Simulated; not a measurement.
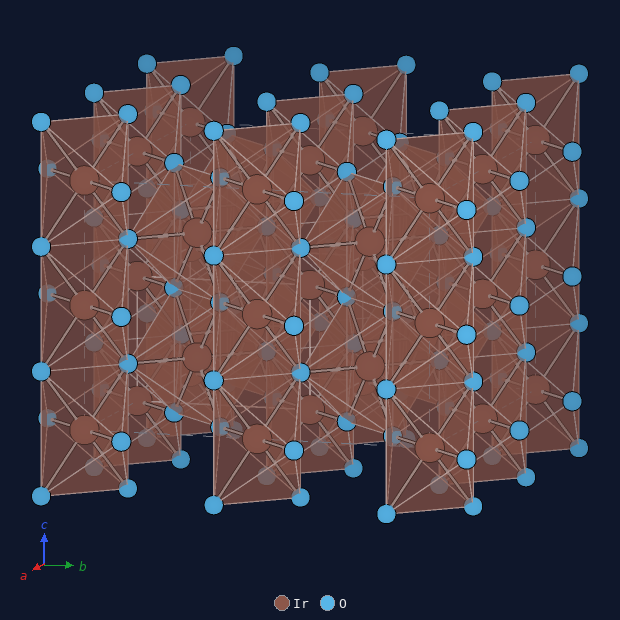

Polyhedra are drawn about Ir (bonds: Ir–O below 2.2 Å); other atoms are plain spheres.

The compound is IrO₂ (space group P4_2/mnm, No. 136), taken as the input geometry of an electronic-structure calculation (not necessarily at equilibrium).

Sharing among the drawn polyhedra:

| site | polyhedron | corner-sharing neighbours | edge-sharing | face-sharing | bond (Å) |
| --- | --- | --- | --- | --- | --- |
| Ir | IrO6 octahedron | 8 | 2 | 0 | 1.96–2.00 |

They form a three-dimensional framework of corner- and edge-sharing octahedra.

Cost: the calculation behind this (6 atoms in its input) took 21 s of wall time on 2 threads (processor not recorded). The program was a development build.
